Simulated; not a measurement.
The structure in question:

```cif
data_structure
_symmetry_space_group_name_H-M 'P 1'
_symmetry_Int_Tables_number 1
_cell_length_a 2.5546
_cell_length_b 4.2245
_cell_length_c 2.5546
_cell_angle_alpha 90.000
_cell_angle_beta 120.000
_cell_angle_gamma 90.000
_cell_volume 23.88
loop_
_atom_site_label
_atom_site_type_symbol
_atom_site_fract_x
_atom_site_fract_y
_atom_site_fract_z
_atom_site_occupancy
B1 B 0.70505 0.00019 0.33333 1
B2 B 0.29495 0.50019 0.66667 1
N1 N 0.62556 0.37481 0.33333 1
N2 N 0.37444 0.87481 0.66667 1
```

Question: Describe what this structure looks like.

Answer: Formula: BN. Its lattice is primitive monoclinic, its space group P2_1 (No. 4). The cell has 4 atoms, namely 2 B, 2 N. The B atoms are each bonded to four N in a tetrahedral arrangement at 1.56 to 1.60 Å. N bonds to four B in a tetrahedral arrangement at 1.56 to 1.60 Å. The bonds build a three-dimensional framework.

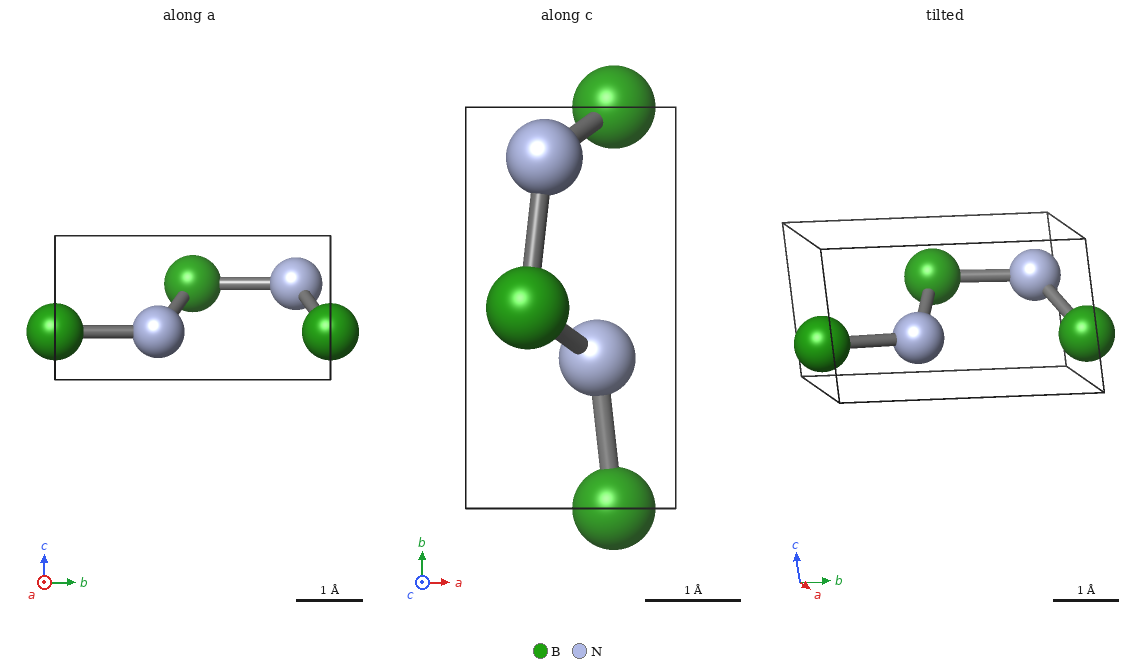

Crystal structure, ball-and-stick style, seen along the a axis, along the c axis and slightly off an axis. The edges of the conventional unit cell are marked.

Origin of the cell: a structure listed in the Materials Project. The cell was then strained or its atoms displaced on purpose. A calculation with the program used it as input.

At this level of theory the run's own cell isn't at rest (force components up to 1.2 eV/Å), so its distances can differ from those at equilibrium, the more so the softer the solid.

The PBE single point behind this (4 atoms in its input) took 5.2 s (wall time) on 2 threads of Intel Xeon Platinum 8259CL (Skylake/Cascade Lake), with a peak memory of 0.44 GiB. Launch command: `dft run input.yaml --threads 2 --pin off --max-ram 5120MiB --backend cpu --events-out ev --progress --plain --runs-dir out`. The host was shared with other jobs. The program was a development build.
